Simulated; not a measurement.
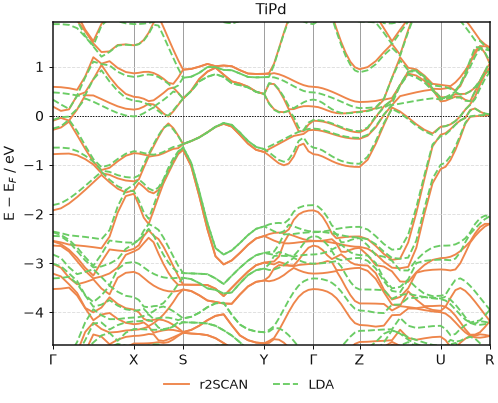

Band structures of TiPd, space group Pmma (No. 51), 4 atoms in the cell (a = 4.57 Å, b = 2.78 Å, c = 4.88 Å, α = 90.00°, β = 90.00°, γ = 90.00°), by two methods on the same cell. Each is counted from its own Fermi level.

How do the methods compare?

Answer. Both give a metal. Levels within 1 eV of the Fermi level in either run differ by 0.06 eV on average and by 0.18 eV at most (at U). Filled levels 1 to 5 eV under it lie 0.21 eV higher on average in LDA than in r2SCAN.

Settings. r2SCAN: all-electron LAPW, no spin polarisation, no spin-orbit coupling, 6×10×6 k mesh, Fermi-Dirac smearing of 0.05 eV. LDA: all-electron LAPW, no spin polarisation, no spin-orbit coupling, 6×10×6 k mesh, Fermi-Dirac smearing of 0.05 eV.

In reduced coordinates of the cell that was run, X is (0, −0.5, 0), S is (−0.5, −0.5, 0), Y is (−0.5, 0, 0), Z is (0, 0, −0.5), U is (0, −0.5, −0.5) and R is (−0.5, −0.5, −0.5). The cell is at −0 GPa in r2SCAN and −9 GPa in LDA. The cell comes from a database of computed structures, and whether it is the stable form of this composition wasn't checked.

Wall times with 4 atoms in the input: LDA band structure, 55 s; r2SCAN band structure, 62 s. They ran on 2 threads of Arm Neoverse V1. Each time covers all that its run computed. The hosts were shared with other jobs. The program was a development build.
